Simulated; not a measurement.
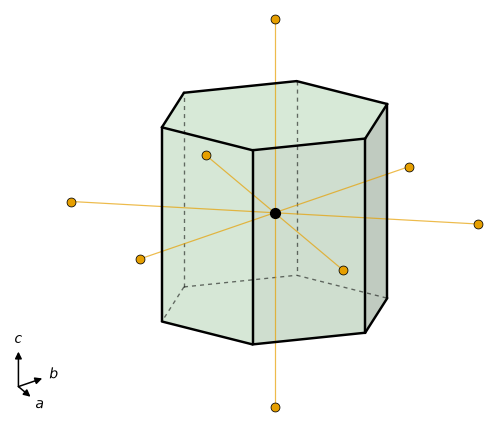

Crystal: TaN, the end point of a relaxation with the program, DFT PBE, scalar-relativistic, plane waves, PAW; the starting structure was generated, so it need not be a known form of this composition. The Wigner–Seitz cell of the crystal's lattice, with lines to the lattice points that define its faces. Symmetry computed with spglib at a tolerance of 0.002 Å; standard conventional cell.

a = 2.950 Å, b = 2.950 Å, c = 2.898 Å, α = 90.00°, β = 90.00°, γ = 120.00°; lattice centring P.

What is the cell's combinatorial type?

A hexagonal prism: 8 faces (6 with 4 edges, 2 with 6 edges), 18 edges, 12 vertices. Its volume is that of the primitive cell, 21.8 Å³.

Which lattice vectors do the faces bisect?

```json
{"example": "c", "length (Å)": "2.90", "faces": "2", "edges of each": "6", "area (Å²)": "7.5"}
{"example": "a + b", "length (Å)": "2.95", "faces": "6", "edges of each": "4", "area (Å²)": "4.9"}
```

A run of the PBE cell relaxation behind this (2 atoms in its input) took 17 s of wall time on one thread (processor not recorded). The program was a development build.
